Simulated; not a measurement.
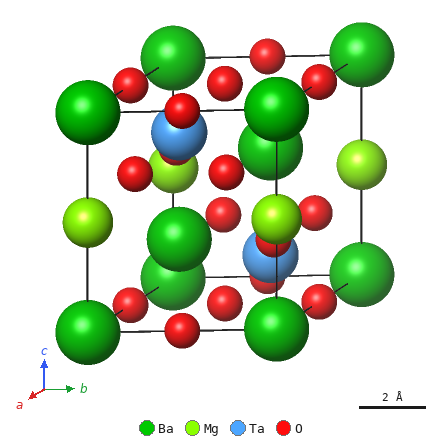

This spheres-only model is shown slightly off an axis. The box is the conventional unit cell; atoms on or close to its faces, edges and corners are drawn wherever they repeat.

Ba3MgTa2O9, space group P-3m1 (No. 164), a = 5.781 Å, b = 5.781 Å, c = 7.103 Å, α = 90.00°, β = 90.00°, γ = 120.00°. Starting structure: a structure listed in the Materials Project. Earlier steps of the study may have refined or changed the cell and positions. An electronic-structure calculation with the program was run on it.

This one geometry was computed with an electronic-structure code (DFT, plane waves, PAW) at five levels of theory: PBE0, HSE06, r2SCAN, PBE and PBE with spin-orbit coupling. It was relaxed beforehand with r2SCAN.

Which level gives the highest pressure at this volume, and what does that say about its equilibrium volume?

Answer. Highest: PBE (3.6 GPa) and PBE with spin-orbit coupling (3.5 GPa), which points to the largest equilibrium volume. Lowest, with the smallest volume: PBE0 (-1.0 GPa) and HSE06 (-1.0 GPa). Levels within 0.5 GPa of each other can't be told apart.

How does the band gap change with the level of theory?

Answer. PBE with spin-orbit coupling: a gap of 3.37 eV, indirect; PBE: a gap of 3.45 eV, indirect; r2SCAN: a gap of 3.89 eV, indirect; HSE06: a gap of 4.89 eV, indirect; PBE0: a gap of 5.64 eV, indirect.

Collect the results in a table.

Answer.
| level | cutoff (eV) | k-mesh of the run's cell | gap (eV) | pressure (GPa) |
| --- | --- | --- | --- | --- |
| PBE0 | 420 | 6×6×2 | 5.64 | -1.0 |
| HSE06 | 420 | 6×6×2 | 4.89 | -1.0 |
| r2SCAN | 500 | 6×6×4 | 3.89 | 0.0 |
| PBE | 420 | 6×6×4 | 3.45 | 3.6 |
| PBE with spin-orbit coupling | 420 | 6×6×4 | 3.37 | 3.5 |

Gaps are taken on the k-mesh, the band path or extra points of each run.

Run times: 5 timed runs behind this (inputs of 15 atoms) took 50 s to 5.9 min of wall time each (median 89 s), on one NVIDIA H100 GPU, with 2 threads of AMD EPYC 7R13 (Zen 3). Among them: r2SCAN single point, 50 s; PBE band structure, 89 s; PBE0 single point, 5.3 min; HSE06 single point, 5.9 min. The times give a sense of scale, and aren't a controlled comparison. The hosts were shared, and the program was a development build.
